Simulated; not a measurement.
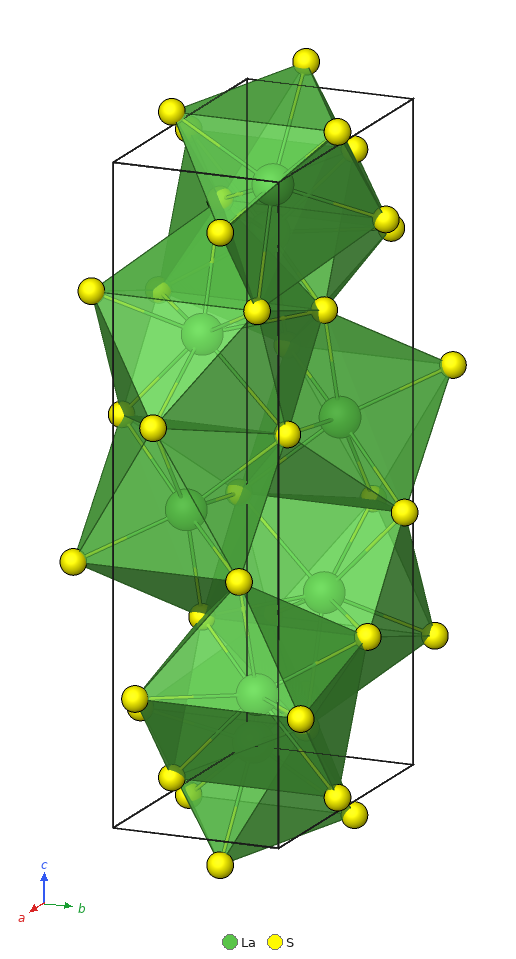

Crystal structure, polyhedral style, seen slightly off an axis. The edges of the conventional unit cell are marked. A few atoms beyond the faces are included.

La2S3, space group Pnma (No. 62), a = 7.630 Å, b = 4.163 Å, c = 15.915 Å, α = 90.00°, β = 90.00°, γ = 90.00°. The structure was taken from a structure listed in the Materials Project. Earlier steps of the study, as a rule a relaxation of our own, may have changed the cell and positions, so they can lie some per cent off the listed ones. An electronic-structure calculation with the program was run on it.

This one geometry was computed with an electronic-structure code (DFT, plane waves, PAW) at five levels of theory: r2SCAN, PBE, HSE06, PBE0 and PBE with spin-orbit coupling. It was relaxed beforehand with r2SCAN.

How does the band gap change with the level of theory?

Answer. PBE with spin-orbit coupling: a gap of 1.00 eV, direct; PBE: a gap of 1.04 eV, direct; r2SCAN: a gap of 1.35 eV, direct; HSE06: a gap of 1.76 eV, direct; PBE0: a gap of 2.45 eV, direct.

Collect the results in a table.

Answer.
| level | cutoff (eV) | k-mesh of the run's cell | gap (eV) | pressure (GPa) |
| --- | --- | --- | --- | --- |
| r2SCAN | 500 | 4×6×2 | 1.35 | 0.0 |
| PBE | 420 | 4×6×2 | 1.04 | -0.2 |
| HSE06 | 420 | 2×4×2 | 1.76 | -0.9 |
| PBE0 | 420 | 2×4×2 | 2.45 | -0.8 |
| PBE with spin-orbit coupling | 420 | 4×6×2 | 1.00 | -0.2 |

Gaps are taken on the k-mesh or band path of each run.

Cost: 5 timed runs behind this (inputs of 20 atoms) needed 12 s to 3.9 min of wall time each (median 38 s), on one NVIDIA H100 GPU, with 2 threads of AMD EPYC 7R13 (Zen 3). For example: PBE band structure, 12 s; r2SCAN single point, 15 s; PBE0 single point, 3.9 min; HSE06 single point, 3.9 min. The times give a sense of scale, and aren't a controlled comparison. The hosts were shared, so the times are rough. The program was a development build.
